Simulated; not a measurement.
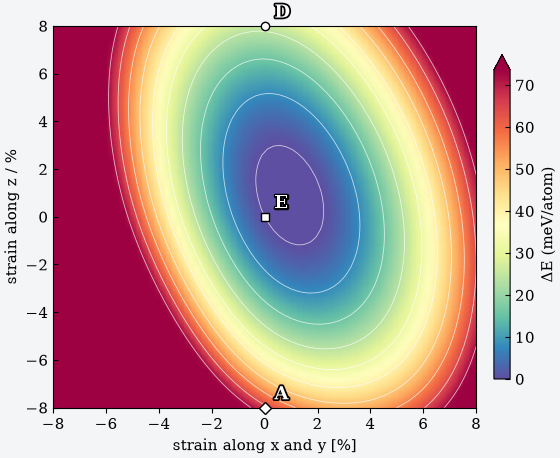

CaF2 (Fm-3m, No. 225; 3 atoms in the cell). 
- The cell is strained homogeneously, by one strain along x and y and another along z, with fractional coordinates fixed (x, y and z along the cube axes).
- Coordinates scanned: (1) strain along x and y; (2) strain along z.
- The scan uses a 5 × 5 grid.
- All energies are given in meV/atom relative to the lowest grid point.
- The reference cell is the one listed in the database, not relaxed at this level.
- Theory: DFT PBE, scalar-relativistic, plane waves, PAW. Settings: cutoff 420 eV, k-mesh 8×8×8, gaussian smearing 0.05 eV, no spin polarisation.

The picture shows a smooth colour map with a few white contour lines, one colour for all values above the top of the scale, lettered points. Between grid points the surface is interpolated.

Is A the lowest point of the computed grid?

No. A lies 66 meV/atom above the lowest grid point, which is at strain along x and y = 0 %, strain along z = 0 %.

Rank the lettered points by energy, lowest first.

E (0 meV/atom), D (26 meV/atom), A (66 meV/atom).
